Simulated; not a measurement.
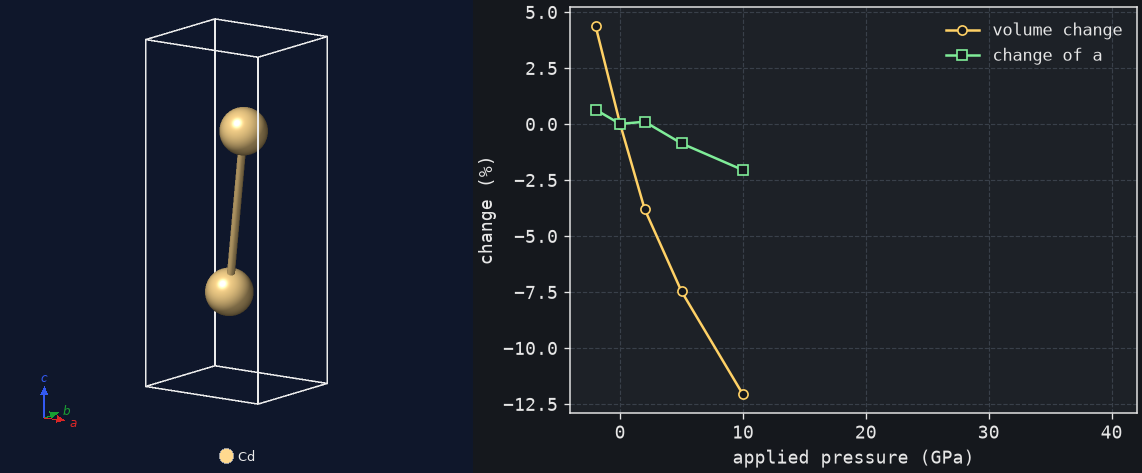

The plot gives the computed volume change and change of a against applied pressure for Cd, space group P6_3/mmc (No. 194). The conventional cell is drawn beside the plot.

The given structure:
```cif
data_structure
_symmetry_space_group_name_H-M 'P 1'
_symmetry_Int_Tables_number 1
_cell_length_a 2.9442
_cell_length_b 2.9442
_cell_length_c 5.6103
_cell_angle_alpha 90.000
_cell_angle_beta 90.000
_cell_angle_gamma 120.000
_cell_volume 42.12
loop_
_atom_site_label
_atom_site_type_symbol
_atom_site_fract_x
_atom_site_fract_y
_atom_site_fract_z
_atom_site_occupancy
Cd1 Cd 0.33333 0.66667 0.25000 1
Cd2 Cd 0.66667 0.33333 0.75000 1
```

Calculation: volume, enthalpy and cell of a crystal along a series of hydrostatic pressures at zero temperature, keeping its symmetry; changes are against the given cell; the k mesh follows the cell and the gap; plane waves with PAW datasets, Γ-centred k mesh. Level: PBEsol, no spin polarisation.

```json
{"setting": "wave cutoff", "value": "420 eV"}
{"setting": "occupations", "value": "Gaussian"}
{"setting": "k mesh at zero pressure", "value": "18×18×8"}
{"setting": "smearing width at zero pressure", "value": "0.1 eV"}
```

The change of b equals the change of a.

The points at applied pressure 20 GPa and 40 GPa are left out of the plot. What values does the calculation give there?

```json
{"applied pressure (GPa)": "20", "volume change (%)": "-18.91", "change of a (%)": "-2.50"}
{"applied pressure (GPa)": "40", "volume change (%)": "-26.46", "change of a (%)": "-5.32"}
```

Time and hardware: 7 timed runs behind this (inputs of 2 atoms) took 34 to 59 s of wall time each (median 41 s), on one thread of Arm Neoverse V1. For example: PBEsol cell relaxation, 55 s. Launch command: `dft run input.yaml --threads 1 --pin off --max-ram 2560MiB --backend cpu --events-out ev --progress --plain --runs-dir out`. The hosts were shared, and the program was a development build.
